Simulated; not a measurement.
CoSn: several calculations on one system

**1. Relaxation**

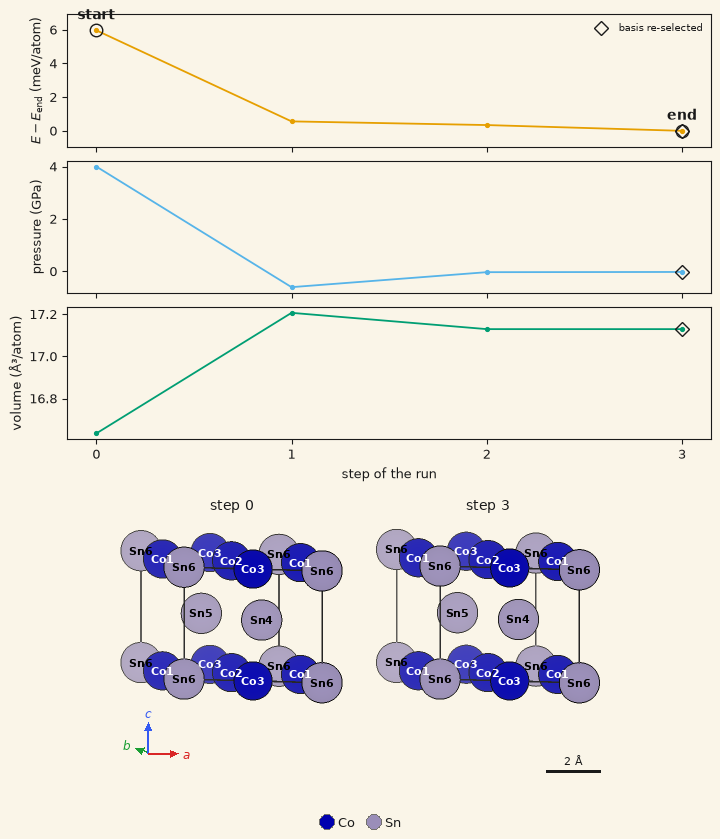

First and last geometry of a relaxation of solid CoSn (set up in P6/mmm), with the history of the run. The picture is a spheres-only view of the cell of the calculation, seen slightly off an axis.

Theory: DFT PBE, scalar-relativistic, plane waves, PAW. (plane-wave cutoff 420 eV; k-point mesh 12 × 12 × 8; occupations gaussian; smearing width 0.1 eV; no spin polarisation; cell and atoms relaxed; force threshold 0.005 eV/Å; at most 80 steps)

**What do the curves and the structures tell?**

It converged. The energy falls by 6.0 meV per atom in 2 accepted moves (3 points after the start). All forces vanish by symmetry, so only the cell relaxes. The pressure goes from 4.00 to −0.02 GPa. The SCF was repeated once at an unchanged geometry on a basis and grid sized afresh for the cell, which shifted the energy by 0.3 meV per atom at most. No atom moves by more than 0.005 Å relative to the cell. Cell: a = b 5.246 → 5.297 Å (+1.0 %), c 4.188 → 4.230 Å (+1.0 %). Volume +3.0 %. Among the contacts that change: Co1–Sn4 2.584 → 2.610 Å, Co1–Sn6 2.623 → 2.648 Å, Co1–Co2 2.623 → 2.648 Å. The space group stays P6/mmm (No. 191). Cost: 2.5 min on 1 thread of Intel(R) Xeon(R) Processor @ 2.70GHz (shared host), peak memory 0.68 GiB.

```tsv
step	E − E(0), meV/atom	pressure, GPa	volume, Å³/atom	note
0	0.00	4.00	16.634	
1	-5.41	-0.60	17.207	
2	-5.62	-0.03	17.129	
3	-5.97	-0.02	17.129	same geometry, new basis
```

**2. A change**

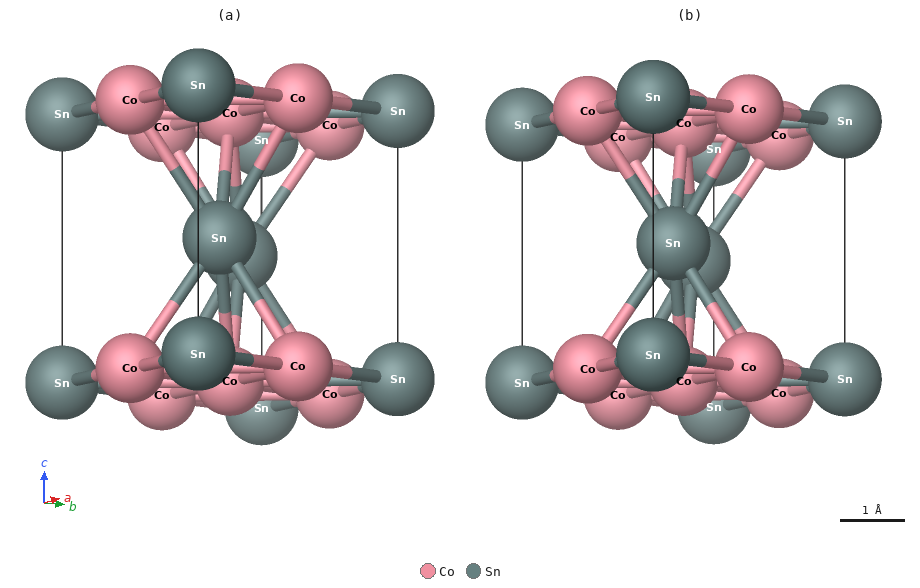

Left: solid CoSn (set up in P6/mmm). Right: the same structure after one change, at the same scale. Style: ball-and-stick. Shown: the cell of the calculation, from a free direction.

Level of theory: DFT PBE, scalar-relativistic, plane waves, PAW. Settings: plane-wave cutoff 420 eV; k-point mesh 12 × 12 × 8; occupations gaussian; smearing width 0.1 eV; no spin polarisation.

The crystal is put under a hydrostatic pressure of 20 GPa. Cell and atoms are relaxed at that pressure.

**What does the change do?**

Energy change: +106 meV per atom. The pressure goes from 0.0 to 20.0 GPa. The volume changes by −11.1 %, with a = b 5.297 → 5.093 Å (−3.9 %), c 4.230 → 4.067 Å (−3.9 %). No atom moves by more than 0.005 Å relative to the cell. Some distances before and after: Co–Co 2.648 → 2.546 Å, Co–Sn 2.648 → 2.546 Å, Co–Sn 2.610 → 2.509 Å. The space group stays P6/mmm (No. 191).

**3. Series**

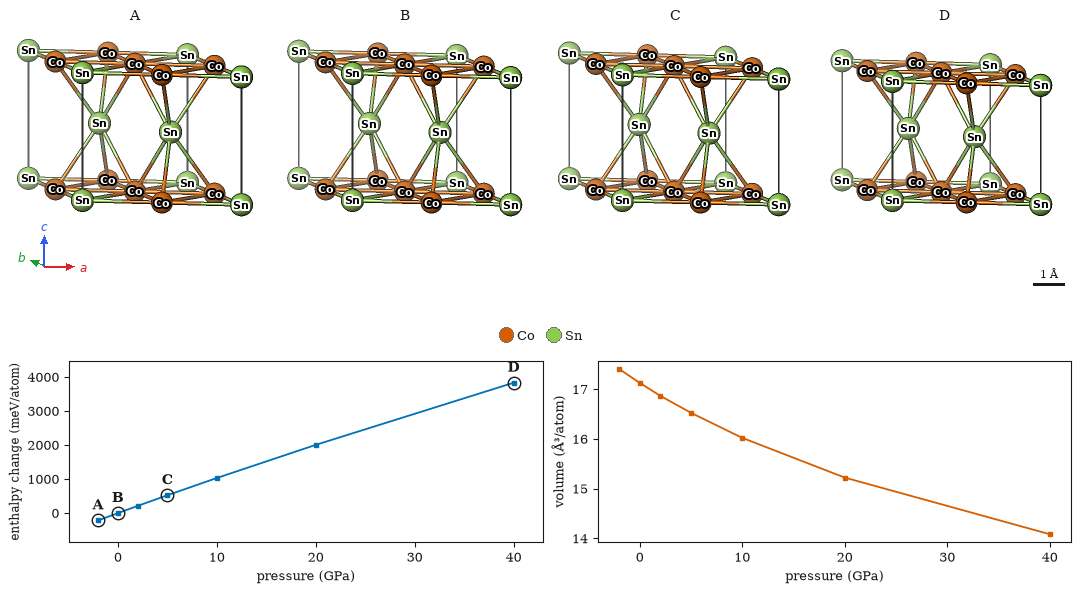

Members of a series of calculations on a crystal of CoSn (set up in P6/mmm), marked on the first curve. Style: ball-and-stick. Shown: the cell of the calculation, slightly off an axis.

The calculation used DFT PBE, scalar-relativistic, plane waves, PAW. (plane-wave cutoff 420 eV; occupations gaussian; smearing width 0.1 eV; no spin polarisation) The k-mesh is chosen for each cell (12×12×8, 12×12×10).

**Describe the series.**

The structure is relaxed at several pressures. A (pressure −2.0 GPa): enthalpy change −215 meV/atom, volume 17.41 Å³ per atom. B (pressure 0.0 GPa): enthalpy change 0.0 meV/atom, volume 17.13 Å³ per atom. C (pressure 5.0 GPa): enthalpy change 525 meV/atom, volume 16.53 Å³ per atom. D (pressure 40.0 GPa): enthalpy change 3832 meV/atom, volume 14.09 Å³ per atom. The rest compares A with D. The volume changes by −19.1 %, with a = b 5.325 → 4.962 Å (−6.8 %), c 4.254 → 3.964 Å (−6.8 %). Near-neighbour distances before and after: Co–Co 2.662 → 2.481 Å, Co–Sn 2.662 → 2.481 Å, Co–Sn 2.624 → 2.445 Å.
